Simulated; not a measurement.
System: CaZn$_{2}$P$_{2}$, space group P-3m1 (No. 164), 5 atoms in the cell, relaxed with r2SCAN.

```
Ca Zn P
1.0
     4.01375    0.00000    0.00000
    -2.00687    3.47601    0.00000
     0.00000    0.00000    6.81129
Ca Zn P
1 2 2
Cartesian
  0.0000 0.0000 0.0000
  0.0000 2.3173 4.3125
  2.0069 1.1587 2.4988
  0.0000 2.3173 1.7942
  2.0069 1.1587 5.0171
```

Level of theory: PBE, built-in PAW set, no spin polarisation, no spin-orbit coupling, 12×12×4 k mesh, 420 eV cutoff, Fermi-Dirac smearing of 0.02 eV.

Predict the main features of the density of states.

There is a gap; over the k points computed it is 0.84 eV (indirect; the smallest direct gap on the k mesh is 1.05 eV). Within the window shown, the tallest peak of the filled states lies 7.2 eV under the valence-band top, at about 25 states per eV and cell.

LDA, GGA and most meta-GGA functionals understate gaps.

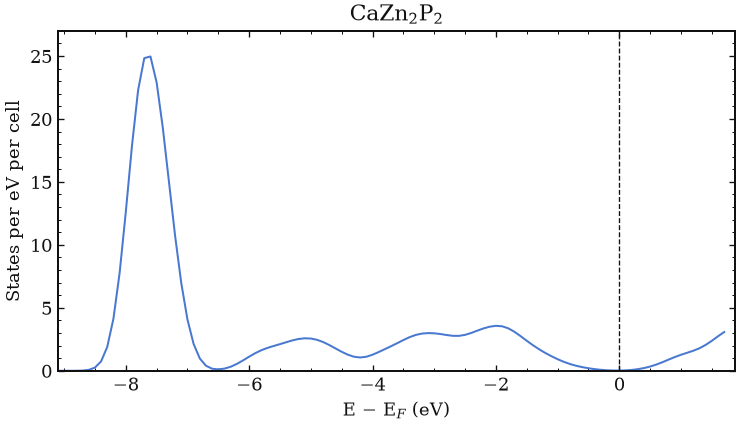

Density of states. Energies are counted from the Fermi level. The DOS curve is built from the levels of the k mesh with Gaussians 0.55 eV wide, which also blur the band edges; ripples of that width can come from the mesh.

The PBE band structure behind this (5 atoms in its input) took 5.7 s (wall time) on 2 threads of AMD EPYC 7R13 (Zen 3). Command: `dft run input.yaml --threads 2 --pin off --max-ram 20275MiB --backend cpu --events-out ev --progress --plain --runs-dir out`. The host was shared with other jobs. The program was a development build.
